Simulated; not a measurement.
# Single-point calculation of FeCo

The run: single-point calculation of FeCo (2 atoms in the cell). Method and program: DFT, PBEsol, plane waves, PAW, spin-polarised.

The structure derives from a Materials Project entry. Figures and captions count atoms from 1; the log counts them from 0 in places.

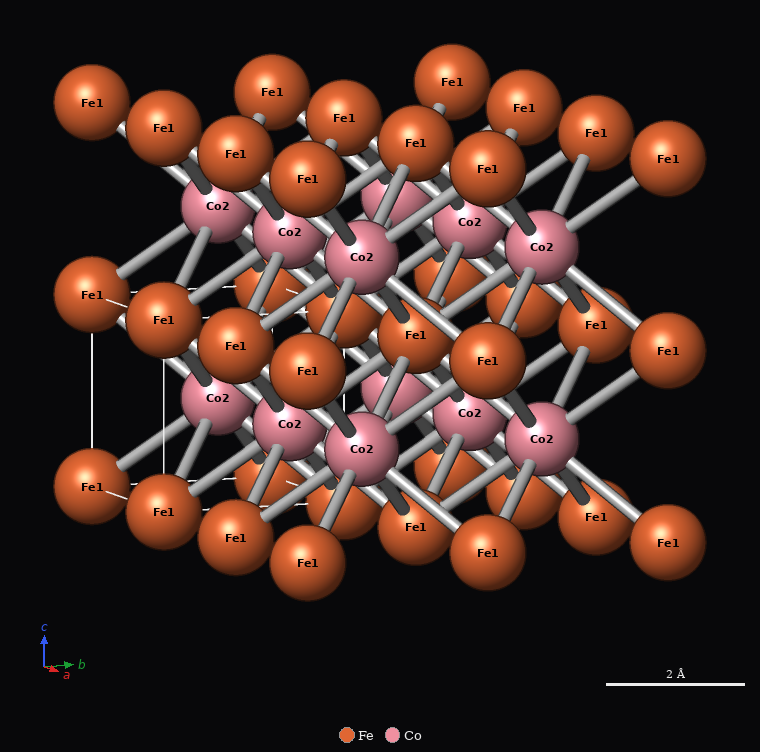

Fig. 1: The input geometry (ball-and-stick view of the cell of the calculation, repeated 3 × 2 × 2, seen slightly off an axis; atoms are numbered from 1 in the order of the input). Near neighbours in the crystal (not all of them lie inside the picture): Fe has 8 Co at 2.44 Å; Co has 8 Fe at 2.44 Å.

Input file
```yaml
crystal:
  lattice:
    - [2.81523901, 0.0, 0.0]
    - [0.0, 2.81523901, 0.0]
    - [0.0, 0.0, 2.81523901]
  atoms:
    - { symbol: Fe, position: [0.0, 0.0, 0.0], spin: 3.02 }
    - { symbol: Co, position: [0.5, 0.5, 0.5], spin: 2.0 }
basis:
  ecutwfc: 420
kpoints:
  mp_grid: { grid: [14, 14, 14] }
hamiltonian:
  xc: pbesol
scf:
  occupations: { method: gaussian, width: 0.1 }
  n_extra_bands: 4
output:
  forces: true
  eigenvalues: true
  stress: true
magnetization:
  spin_polarized: true
```

Hardware: 1 thread of Intel Xeon (Sapphire Rapids), 64 GiB of memory available, shared host.

Run as:
```bash
dft run input.yaml --threads 1 --pin off --max-ram 2560MiB --backend cpu --events-out ev --progress --plain --runs-dir out
```

What the program printed
```
Warning: the band count 21 (scf.n_extra_bands) hosts the net moment |M| = 5.0200 μB (N_el = 33) but caps the reachable moment at 2·n_bands − N_el = 9.0000 μB, below the 24 bands that the automatic rule leaves for it — a moment growing past the seed, or the majority channel's smearing tail, pins there with fewer empty majority states than that count leaves; raise or omit scf.n_extra_bands unless the cap is intended
scf.n_extra_bands = 4 over 17 filled bands (N_el = 33.0): the run solves 21 bands
Engine: dft, x86_64-unknown-linux-gnu
Pseudopotentials: kind: paw
Pseudopotential: Fe, paw, valence charge 16, recommended cutoff 420 eV (normal), Fe.paw
Pseudopotential: Co, paw, valence charge 17, recommended cutoff 420 eV (normal), Co.paw
Functional definition: PBEsol
  exchange = pbesol_x
  correlation = pbesol_c
Crystal: 2 atoms, lattice volume = 22.312 Å³
Basis set: ecut = 420 eV, 461 PW (Γ), exchange–correlation on 40×40×40 points (8 copies of the dense FFT grid, shifted against one another)
Bands: 21, of which v1, the nominal top of the filled ones, is band 17 counted from 1 (16 counted from 0)
Symmetry: 48 space group operations
Space group: Pm-3m (ITA 221), of the structure as read, at distance tolerance 2.8e-5 Å
Magnetic group: BNS 221.92 (UNI 1594), of the structure as read, at distance tolerance 2.8e-5 Å
k-points: 120 of 2744
Non-local potential: Fe, projectors of the file, l = 0: 3, l = 1: 2, l = 2: 3, l = 3: 1
Non-local potential: Co, projectors of the file, l = 0: 3, l = 1: 2, l = 2: 3, l = 3: 1
PAW form: soft (Blöchl's): semilocal exchange-correlation on the pseudo side does not see the compensation charge
PAW frozen core: Fe, regenerated for the run's functional, and the local potential with it (the file was generated under x = pbe(κ = 0.804, μ = 0.2195149727645171), c = pbe(β = 0.06672455060314922))
PAW frozen core: Co, regenerated for the run's functional, and the local potential with it (the file was generated under x = pbe(κ = 0.804, μ = 0.2195149727645171), c = pbe(β = 0.06672455060314922))
PAW one-centre angular grid: Fe, 590 points (default); XC on 64 Gauss nodes
PAW one-centre angular grid: Co, 590 points (default); XC on 64 Gauss nodes
Initial density: superposition of atomic densities (chi_scale 0.1, normalization cell)
Starting moments: Σ|m| = 5.02 μB on 2 of 2 sites
Initial wavefunctions: pseudopotential atomic-orbital guess
Functional: x = pbesol(κ = 0.804, μ = 0.12345679012345678), c = pbesol(β = 0.046)
SCF iter   1: F=—  HF=-9541.566399 eV  |F-HF|=—  |Δ(HF+E_count)|=         —  Δρ=9.08e-2 (↑4.52e-2 ↓9.08e-2)  dr2=2.20e0  dr2_m=2.17e-1  M=4.663 μB ∫|m|=4.719 μB  β_m=0.30  ethr=3.10e-3  ⟨swp⟩=3.7  Hψ=17845  notcnv=0
Mixer restart at iter 1: flushing history
preconditioner: auto → none  [metal: Δε(μ)=0.009 eV  Ē_g=6.292 eV  σ=0.100 eV  W_gap=0.05  n_scr=6 (ndim 8)  ℏωp=32.4 eV  f_vac=0.000  D(μ)=1.17/eV (n_scr^D=6)  sad-step TF]
SCF iter   2: F=—  HF=-9540.873906 eV  |F-HF|=—  |Δ(HF+E_count)|=   6.92e-1  Δρ=4.58e-2 (↑1.33e-2 ↓4.58e-2)  dr2=3.05e-1  dr2_m=1.30e-1  M=4.678 μB ∫|m|=4.766 μB  β_m=0.40  ethr=3.10e-3  ⟨swp⟩=2.5  Hψ=9316  notcnv=0  defer=111
SCF iter   3: F=—  HF=-9541.416268 eV  |F-HF|=—  |Δ(HF+E_count)|=   5.42e-1  Δρ=1.66e-2 (↑1.65e-2 ↓1.66e-2)  dr2=5.57e-2  dr2_m=3.54e-2  M=4.606 μB ∫|m|=4.745 μB  β_m=0.47  ethr=9.24e-4  ⟨swp⟩=2.4  Hψ=7702  notcnv=0  defer=110
SCF iter   4: F=—  HF=-9541.673425 eV  |F-HF|=—  |Δ(HF+E_count)|=   2.57e-1  Δρ=2.25e-2 (↑1.56e-2 ↓2.25e-2)  dr2=2.00e-1  dr2_m=1.20e-2  M=4.559 μB ∫|m|=4.719 μB  β_m=0.40  ethr=1.69e-4  ⟨swp⟩=2.3  Hψ=9964  notcnv=0  defer=109
SCF iter   5: F=—  HF=-9541.820141 eV  |F-HF|=—  |Δ(HF+E_count)|=   1.47e-1  Δρ=6.54e-3 (↑6.54e-3 ↓6.52e-3)  dr2=1.40e-2  dr2_m=4.00e-3  M=4.537 μB ∫|m|=4.719 μB  β_m=0.70  ethr=1.69e-4  ⟨swp⟩=2.1  Hψ=8603  notcnv=0  defer=101
SCF iter   6: F=—  HF=-9541.899816 eV  |F-HF|=—  |Δ(HF+E_count)|=   7.97e-2  Δρ=1.79e-3 (↑1.79e-3 ↓8.26e-4)  dr2=5.70e-4  dr2_m=6.36e-5  M=4.511 μB ∫|m|=4.718 μB  β_m=0.68  ethr=4.23e-5  ⟨swp⟩=2.0  Hψ=10913  notcnv=0  defer=101
SCF iter   7: F=—  HF=-9541.899964 eV  |F-HF|=—  |Δ(HF+E_count)|=   1.48e-4  Δρ=5.80e-4 (↑5.80e-4 ↓4.93e-4)  dr2=4.57e-5  dr2_m=3.30e-5  M=4.512 μB ∫|m|=4.718 μB  β_m=0.84  ethr=1.73e-6  ⟨swp⟩=2.0  Hψ=9555  notcnv=0  defer=99
SCF iter   8: F=—  HF=-9541.900030 eV  |F-HF|=—  |Δ(HF+E_count)|=   6.56e-5  Δρ=1.86e-4 (↑4.19e-5 ↓1.86e-4)  dr2=4.52e-6  dr2_m=1.44e-6  M=4.511 μB ∫|m|=4.719 μB  β_m=0.86  ethr=1.39e-7  ⟨swp⟩=2.0  Hψ=9017  notcnv=0  defer=99
SCF iter   9: F=—  HF=-9541.900030 eV  |F-HF|=—  |Δ(HF+E_count)|=   1.35e-7  Δρ=1.97e-5 (↑1.97e-5 ↓1.61e-5)  dr2=1.83e-7  dr2_m=6.20e-9  M=4.511 μB ∫|m|=4.719 μB  β_m=0.90  ethr=1.37e-8  ⟨swp⟩=2.1  Hψ=7357  notcnv=0  defer=99
SCF iter  10: F=—  HF=-9541.900030 eV  |F-HF|=—  |Δ(HF+E_count)|=   7.56e-8  Δρ=4.61e-6 (↑1.70e-6 ↓4.61e-6)  dr2=4.74e-9  dr2_m=6.73e-10  M=4.511 μB ∫|m|=4.719 μB  β_m=0.88  ethr=5.56e-10  ⟨swp⟩=2.0  Hψ=6892  notcnv=0  defer=99
SCF iter  11: F=-9541.900030 eV  HF=-9541.900030 eV  |F-HF|=1.04e-9  |Δ(HF+E_count)|=  3.69e-10  Δρ=1.91e-6 (↑7.85e-7 ↓1.91e-6)  dr2=1.28e-9  dr2_m=9.51e-11  M=4.511 μB ∫|m|=4.719 μB  ethr=1.44e-11  ⟨swp⟩=3.6  Hψ=16138  notcnv=0
SCF 1 converged in 11 iterations: F = -9541.900030 eV  dr2 = 1.28e-9
  greatest PAW one-centre occupation: 1.002 electrons in one spin orbital (limit 2), on the Fe atom at site 0 (counted from 0), in its partial waves of l = 1
```

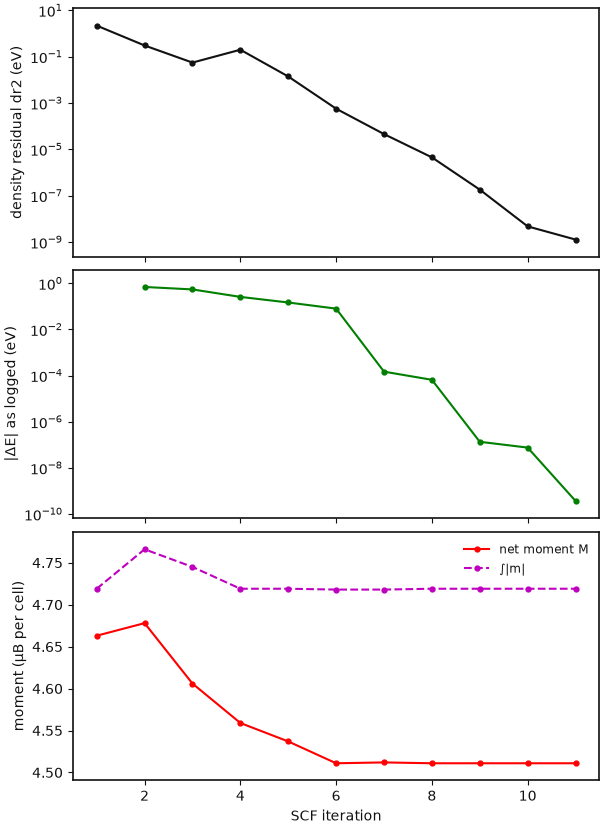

Fig. 2: Convergence of the self-consistent field: density residual dr2, size of the energy change and magnetic moment against the SCF iteration. The residual comes down, with one marked jump up, by a factor of about 4, at step 4. The net moment goes from 4.7 to 4.5 μB per cell.

```
SCF converged after 11 iterations
Magnetization: 4.5113 μB (18.7557 up, 14.2443 down)
Absolute magnetization: 4.7191 μB (∫|ρ↑−ρ↓|, with the PAW one-centre terms)
Spin contamination: 0.0674 ħ² per cell (⟨S²⟩ above its minimum at these occupations)
Per-site moments (μB) at R_I (Å): [(2.7621925408897727, 1.0057032564087933), (1.820647241974311, 1.0057032564087933)]
Free energy (F): -9541.900030 eV
Harris-Foulkes:  -9541.900030 eV  (|F-HF|=1.04e-9)
Internal energy: -9541.893056 eV  (E = F + TS)
E sigma→0 (E₀):  -9541.896543 eV
Entropy (-TS):   -0.006974 eV (-3.487 meV/atom)
Fermi energy:    18.868784 eV
--- Per-component energies (eV) ---
  E_band       = -461.859152
  E_kinetic    = 802.699381
  E_local      = -4916.797825  (includes V_loc(G=0)·N_el)
  E_nonlocal   = 677.071867
  E_hartree    = 2057.885597
  E_xc         = -274.597241
  E_vxc        = -355.573651  (∫ρ·V_xc dr)
  E_paw        = -2818.180673  (= ΣΔE_a)
  E_vpaw       = -785.032836  (= ΣTr[D̂ρ^β])
  E_aug_tail   = 0.000960  (compensation charges beyond the density's cutoff)
  E_ewald      = -5070.342743
  E_core_change = 0.367621  (= ΣΔE_core)
  E_smearing   = -0.006974  (= −TS)
  E_closure    = -0.000000  (closes the sum)
  Σ components = -9541.900030   (vs F -9541.900030, Δ=0.00e0)
--- Forces (eV/Å), atoms counted from 1 ---
  atom   1  Fe    -0.00000000     0.00000000    -0.00000000
  atom   2  Co     0.00000000    -0.00000000     0.00000000
  max |Σ_I F_I| component: 2.54e-28 eV/Å
--- Stress (GPa, compression-positive) ---
       -2.998980       0.000000       0.000000
        0.000000      -2.998980       0.000000
        0.000000       0.000000      -2.998980
  P = ⅓ Tr σ = -2.9990 GPa (-29.990 kbar)
--- Band table (eV; the first three rows and the last of 240) ---
  k-point 0 ↑: bands = ["-77.3138", "-69.7733", "-40.6884", "-40.6884", "-40.6884", "-35.9041", "-35.9041", "-35.9041", "9.4821", "13.2791", "13.2791", "15.7094", "15.7094", "15.7094", "16.9179", "16.9179", "18.0496", "18.0496", "18.0496", "27.9645", "27.9645"]
  k-point 1 ↑: bands = ["-77.3135", "-69.7730", "-40.6904", "-40.6880", "-40.6880", "-35.9077", "-35.9040", "-35.9040", "9.5889", "13.3233", "13.3239", "15.7086", "15.7086", "15.7376", "16.8725", "16.9359", "17.9636", "17.9636", "18.0192", "27.1959", "28.1630"]
  k-point 2 ↑: bands = ["-77.3130", "-69.7722", "-40.6962", "-40.6871", "-40.6871", "-35.9180", "-35.9038", "-35.9038", "9.9046", "13.4484", "13.4539", "15.7093", "15.7093", "15.8207", "16.7383", "16.9882", "17.7294", "17.7294", "17.9294", "25.5565", "28.7334"]
  k-point 119 ↓: bands = ["-75.0893", "-66.5409", "-38.5665", "-38.5665", "-38.5665", "-32.8306", "-32.8306", "-32.8306", "16.1335", "16.1335", "16.1335", "16.5025", "16.5025", "16.5025", "19.4362", "19.4362", "20.4113", "20.4113", "27.4844", "27.4844", "27.4844"]
```

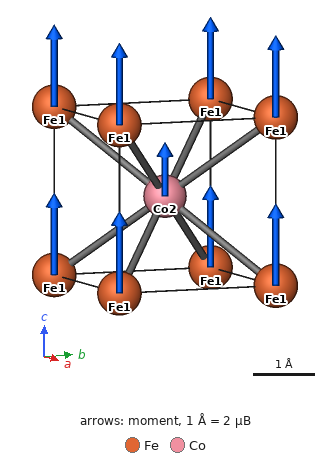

Fig. 3: Magnetic moments of the sites as blue arrows (ball-and-stick view of the cell of the calculation, seen slightly off an axis; atoms are numbered from 1 in the order of the input); small moments hardly show. The run is collinear, so the axis drawn is arbitrary. Site moments: Fe1 (2.76 μB); Co2 (1.82 μB). They are counted near the atoms and needn't add up to the moment of the cell.

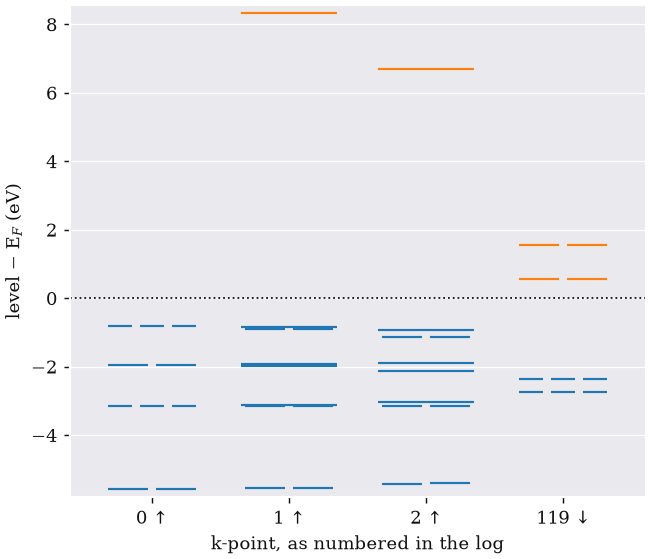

Fig. 4: Kohn–Sham levels near the Fermi level (dotted) at the few k-points that the log prints; levels within 0.02 eV of each other stand side by side. The system is metallic on the full mesh.

Results in brief

| quantity | value |
| --- | --- |
| outcome | converged |
| space group (tolerance 0.01 Å) | Pm-3m (221) |
| electrons treated | 33 |
| free energy | −9541.9000 eV |
| Fermi energy | 18.869 eV |
| gap on the k-point mesh | none (metallic) |
| net moment of the cell | 4.51 μB |
| integrated absolute moment | 4.72 μB |
| pressure | −3.00 GPa |
| largest force (length of the vector) | under 0.001 eV/Å |
| wall time | 7.4 s |
| peak memory | 0.46 GiB |

Settings chosen away from the usual ones: scf.n_extra_bands set to 4.
